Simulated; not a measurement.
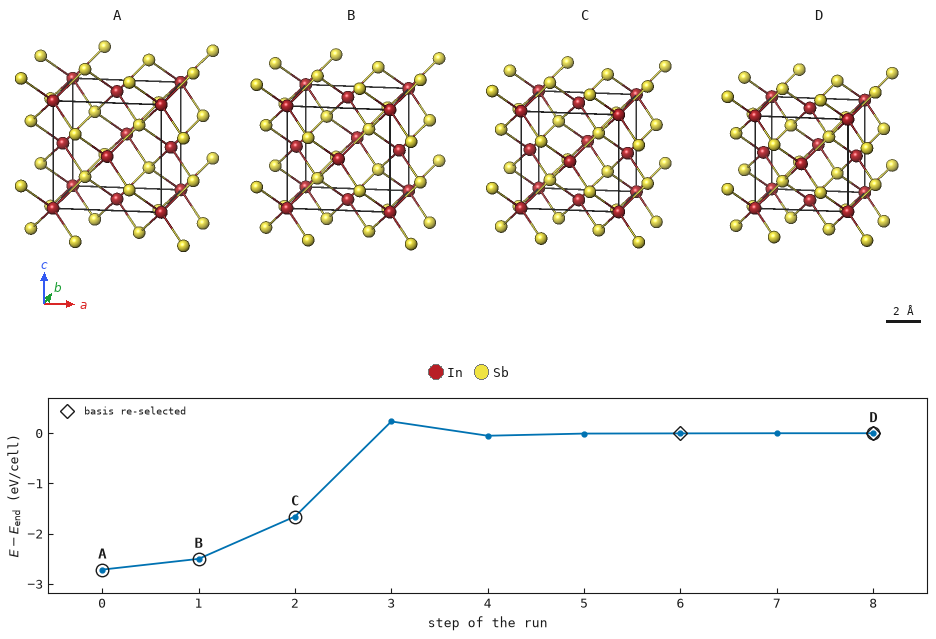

Frames of a relaxation of crystalline InSb (set up in F-43m), marked on the history of the run. A ball-and-stick model of the conventional cell (4 times the calculation's cell), seen slightly off an axis. Lengths and directions refer to the drawn axes.

Case: relaxed at 50 GPa.

Method: DFT PBE, scalar-relativistic, plane waves, PAW. (plane-wave cutoff 420 eV; k-point mesh 12 × 12 × 12; occupations fermi dirac; smearing width 0.15 eV; target pressure 50 GPa; no spin polarisation; cell and atoms relaxed; force threshold 0.001 eV/Å; at most 60 steps)

> What happens along the run?

After 6 accepted moves (8 points after the start) the energy has risen by 2.714 eV per cell of the calculation. With the target pressure of 50 GPa, the enthalpy E + pV changes by −5.673 eV per cell of the calculation. All forces vanish by symmetry, so only the cell relaxes. The pressure goes from 0.00 to 50.00 GPa. At 2 points the geometry stayed and the basis and grid were re-selected for the new cell (energy shift of 3.7 meV per cell of the calculation at most each time). No atom moves by more than 0.005 Å relative to the cell. The drawn cell changes as follows: a = b = c 6.637 → 5.697 Å (−14.2 %); the volume changes by −36.8 %. Some distances before and after: In–Sb 2.874 → 2.467 Å. The space group stays F-43m (No. 216). Energy changes below include the shifts from bases selected anew. From step 0 to 1: volume −13.9 %, energy +0.214 eV per cell of the calculation. From step 1 to 2: volume −14.6 %, energy +0.842 eV per cell of the calculation. From step 2 to 8: volume −14.0 %, energy +1.658 eV per cell of the calculation.

| step | E − E(0), meV/atom | pressure, GPa | volume, Å³/atom | note |
| --- | --- | --- | --- | --- |
| 0 | 0.00 | 0.00 | 36.547 |  |
| 1 | 106.90 | 7.87 | 31.459 |  |
| 2 | 528.11 | 23.60 | 26.866 |  |
| 3 | 1474.00 | 53.75 | 22.743 |  |
| 4 | 1331.93 | 49.31 | 23.185 |  |
| 5 | 1353.51 | 49.99 | 23.116 |  |
| 6 | 1355.36 | 49.95 | 23.116 | same geometry, new basis |
| 7 | 1356.88 | 50.00 | 23.111 |  |
| 8 | 1356.89 | 50.00 | 23.111 | same geometry, new basis |

The PBE cell relaxation behind this (2 atoms in its input) took 81 s on one thread of Arm Neoverse V2, with a peak memory of 0.44 GiB. Command: `dft run input.yaml --threads 1 --pin off --max-ram 3072MiB --backend cpu --events-out ev --progress --plain --runs-dir out`. The host was shared, so the time is rough. The program was a development build.
